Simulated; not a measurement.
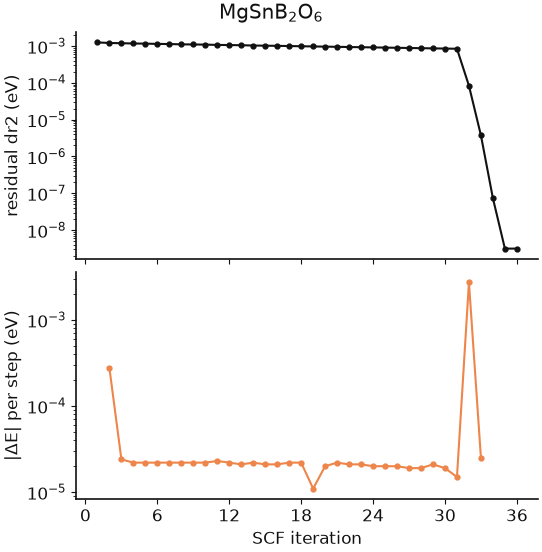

The plot shows the SCF iterations of a calculation: density residual dr2, step-to-step change of the Harris–Foulkes energy. Energy differences below 3 × 10⁻⁶ eV aren't drawn. The starting density is a sum of atomic densities corrected by a trained network.

MgSnB2O6 (10 atoms in the cell), run with an electronic-structure code.

```
crystal:
  lattice:
    - [2.342238, 4.056873, 0.0]
    - [-2.342238, 4.056873, 0.0]
    - [-2.342238, 1.352288, 4.952855]
  atoms:
    - { symbol: Sn, position: [0.5, 0.0, 0.5] }
    - { symbol: B, position: [0.27, 0.46, 0.81] }
    - { symbol: B, position: [0.73, 0.54, 0.19] }
    - { symbol: O, position: [0.524, 0.243, 0.735] }
    - { symbol: O, position: [0.233, 0.789, 0.735] }
    - { symbol: O, position: [0.978, 0.498, 0.735] }
    - { symbol: O, position: [0.476, 0.757, 0.265] }
    - { symbol: O, position: [0.767, 0.211, 0.265] }
    - { symbol: O, position: [0.022, 0.502, 0.265] }
    - { symbol: Mg, position: [0.0, 0.0, 0.0] }
  symmetry: { tolerance: 0.0003 }
kpoints:
  mp_grid: { grid: [5, 5, 5], shift: [0, 0, 0] }
magnetization:
  spin_polarized: false
scf:
  occupations: { method: fermi_dirac, width: 0.0128 }
  mixing: { algorithm: anderson, beta: 0.005, ndim: 1 }
  max_iter: 60
hamiltonian:
  pseudopotentials: { kind: paw }
  xc: pbe
basis:
  ecutwfc: 420
output:
  forces: true
  stress: true
  eigenvalues: true
```

Run as:
```bash
dft run input.yaml --threads 1 --pin off --max-ram 2560MiB --backend cpu --events-out ev --progress --plain --runs-dir out
```

### Did the calculation converge?

It converged, after 36 iterations. Up to iteration 31 density mixing fails to converge: the residual only creeps down, by about 1 % a step, and is still near 8 × 10⁻⁴. After iteration 31 the program gave up density mixing and went on by direct minimisation of the free energy, which closed the SCF.

### Is anything amiss with this input?

The input holds an odd setting (mixing far too weak), but it does no harm here: the energy lies within 1 meV per atom of a run with usual settings.

Of two timed runs behind this (inputs of 10 atoms), the shorter took 12 s of wall time and the longer 59 s, on one thread of AMD EPYC 7R43 (Zen 3). The hosts were shared, and the program was a development build.
